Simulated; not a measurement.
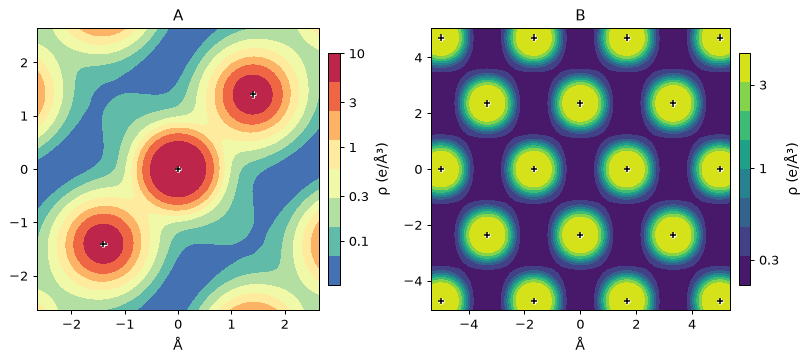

The valence pseudo-density of 2 systems, each on a plane through atoms (crosses mark nuclei in the plane).

The calculation used Kohn-Sham DFT of a periodic cell, revPBE, built-in PAW.

System 1: TiO₂, the (001) plane of the conventional cell. Space group P4₂/mnm; a cell that goes back to a database of computed crystals (as listed there, or changed since), not necessarily the ambient phase; computed pressure about 8 GPa in this cell.

System 2: Ta, the (101) plane of the conventional cell. Space group Im-3m.

Q: Match each panel to its system.

A: Panel A is system 1, TiO₂: the plane holds Ti and O. Ti–O (1.98 Å): the density is about 0.65 e/Å³ at the midpoint. Panel B is system 2, Ta: the plane holds Ta. Ta–Ta (2.88 Å): ρ is about 0.3 e/Å³ halfway.

Timing: of two timed runs behind this, the shorter took 7.2 s of wall time and the longer 82 s, on 2 threads of Arm Neoverse V1 or Intel Xeon Platinum 8488C (Sapphire Rapids). The hosts were shared, so the times are rough. The program was a development build.
